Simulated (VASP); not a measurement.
**A series of single points on WSi2**

System: WSi2 (I4/mmm, 3 atoms in the cell).
Method: Kohn-Sham DFT of a periodic cell, PBE, VASP PAW PBE potentials, recommended, no spin polarisation (VASP 6.6.1).

The 7 runs differ only in the geometry, by an even scaling of the cell at fixed fractional positions. The structure derives from an entry of the Crystallography Open Database.

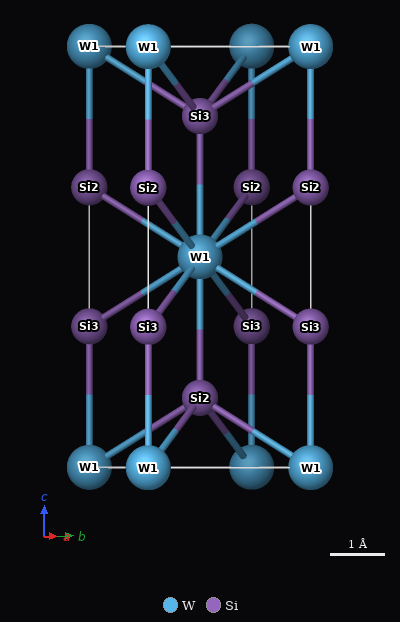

Figure 1. The structure of run 4 (ball-and-stick view of the cell 2 times as large as that of the calculation, set on its symmetry axes, seen at an oblique angle; atoms are numbered from 1 in the order of the input).

## INCAR of run 4
```
SYSTEM = Si2W
PREC = Accurate ; ENCUT = 520
EDIFF = 1E-7 ; ISMEAR = -1
SIGMA = 0.05 ; LREAL = .FALSE.
LASPH = .TRUE. ; NELM = 80
ALGO = Normal ; ISIF = 2
LWAVE = .FALSE. ; LCHARG = .TRUE.
GGA = PE ; LELF = .TRUE.
LVHAR = .TRUE. ; NBANDS = 18
```

## KPOINTS of run 4
```
regular mesh
0
G
  12 12 12
  0 0 0
```

## POSCAR of run 4
```
Si2W
1.0
   -1.6069000000      1.6069000000      3.9149500000
    1.6069000000     -1.6069000000      3.9149500000
    1.6069000000      1.6069000000     -3.9149500000
W Si
1 2
Direct
    0.0000000000      0.0000000000      0.0000000000
    0.6653000000      0.6653000000      0.0000000000
    0.3347000000      0.3347000000      0.0000000000
```

Command:
```bash
cat potpaw_PBE.64/W_sv/POTCAR potpaw_PBE.64/Si/POTCAR > POTCAR
mpirun -np 1 vasp_std > vasp.out
```

Lattice vectors (Å) and fractional positions of run 4:
```
  -1.606900    1.606900    3.914950
   1.606900   -1.606900    3.914950
   1.606900    1.606900   -3.914950
W   0.000000  0.000000  0.000000
Si  0.665300  0.665300 -0.000000
Si  0.334700  0.334700  0.000000
```

Run 5 has the same physical settings and fractional positions; its lattice vectors (Å) are:
```
  -1.617542    1.617542    3.940878
   1.617542   -1.617542    3.940878
   1.617542    1.617542   -3.940878
```

## Results, with one run withheld

```tsv
run	volume per atom (Å³)	free energy per atom, from the lowest run given (meV)	pressure (GPa)
1	12.670	57.22	20.09
2	12.939	28.63	13.92
3	13.209	9.89	8.37
4	13.479	0.00	3.39
5	13.748	?	?
6	14.018	3.29	−5.12
7	14.287	14.94	−8.74
```

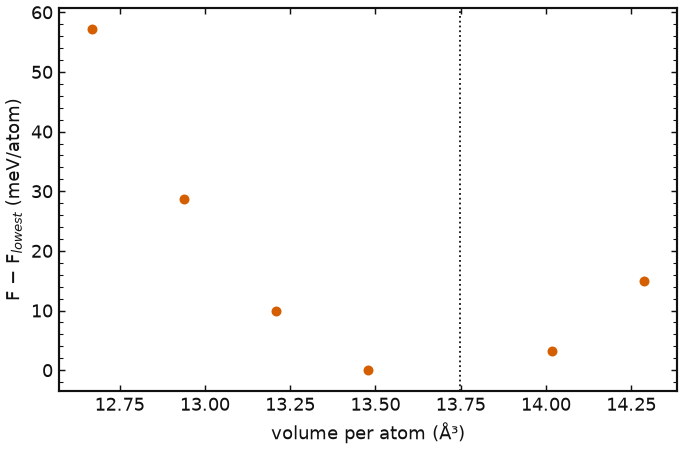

Figure 2. Free energy per atom of the runs given; the dotted line marks run 5.

Fit the runs given and predict run 5.

A cubic polynomial in V^(−2/3) (the Birch–Murnaghan form), fitted to the 6 runs given, misses them by at most 0.02 meV per atom. With x = V^(−2/3) − 0.17713 Å⁻², it reads F = 1.6039 + 3238.2 x + 7.0121e+05 x² + 8.5889e+05 x³ (meV per atom). At run 5 it gives −1.93 meV per atom, and the run itself gives −1.93. The slope of the fit gives a pressure −dF/dV of −1.05 GPa there, and the run prints −1.10 GPa. The fit has its minimum at 13.682 Å³ per atom, where V d²F/dV² gives 221 GPa. Cell shape and fractional positions are held, so this is the stiffness under even scaling; the relaxed bulk modulus wasn't computed.

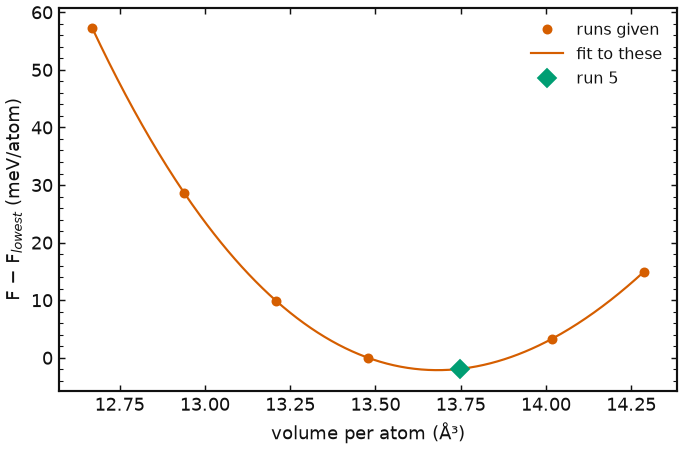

Figure 3. The fit and the withheld run.

## OSZICAR and lines of OUTCAR (run 5)
```
N       E                     dE             d eps       ncg     rms          rms(c)
DAV:   1     0.132707214055E+03    0.13271E+03   -0.10815E+04  5868   0.123E+03
DAV:   2    -0.211214803578E+02   -0.15383E+03   -0.15011E+03  6816   0.323E+02
DAV:   3    -0.256595391380E+02   -0.45381E+01   -0.44772E+01  7214   0.500E+01
DAV:   4    -0.257025688383E+02   -0.43030E-01   -0.42940E-01  6896   0.506E+00
DAV:   5    -0.257030479700E+02   -0.47913E-03   -0.47910E-03  6974   0.568E-01    0.244E+01
DAV:   6    -0.249203642890E+02    0.78268E+00   -0.37648E+00  6260   0.135E+01    0.818E+00
DAV:   7    -0.248392030476E+02    0.81161E-01   -0.26715E-01  6242   0.286E+00    0.450E+00
DAV:   8    -0.248154995671E+02    0.23703E-01   -0.48945E-02  6588   0.174E+00    0.332E-01
DAV:   9    -0.248151080912E+02    0.39148E-03   -0.11104E-03  6758   0.268E-01    0.200E-01
DAV:  10    -0.248150214277E+02    0.86663E-04   -0.28966E-04  6988   0.147E-01    0.368E-02
DAV:  11    -0.248150142738E+02    0.71539E-05   -0.40716E-05  6736   0.466E-02    0.183E-02
DAV:  12    -0.248150145224E+02   -0.24862E-06   -0.20359E-06  6978   0.902E-03    0.447E-03
DAV:  13    -0.248150137982E+02    0.72427E-06   -0.39901E-07  6270   0.546E-03    0.687E-04
DAV:  14    -0.248150137099E+02    0.88227E-07   -0.15390E-08  3256   0.118E-03
   1 F= -.24815014E+02 E0= -.24813994E+02  d E =-.204014E-02
[... from OUTCAR:]
  free energy    TOTEN  =       -24.81501371 eV
  energy without entropy =      -24.81297357  energy(sigma->0) =      -24.81399364
 E-fermi :  11.6853     XC(G=0): -12.4344     alpha+bet :-18.6343
  free  energy   TOTEN  =       -24.8150137099 eV
  energy  without entropy=      -24.8129735682  energy(sigma->0) =      -24.81399364
```

Notes: Spin–orbit coupling is left out, which matters for W.

Wall times with 3 atoms in the input: PBE equation of state (6 runs), 4.1 to 6.1 min each; PBE single point, 5.3 min. They ran on one MPI rank of AMD EPYC 7R43 (Zen 3). Each time covers all that its run computed. The hosts were shared, so the times are rough.
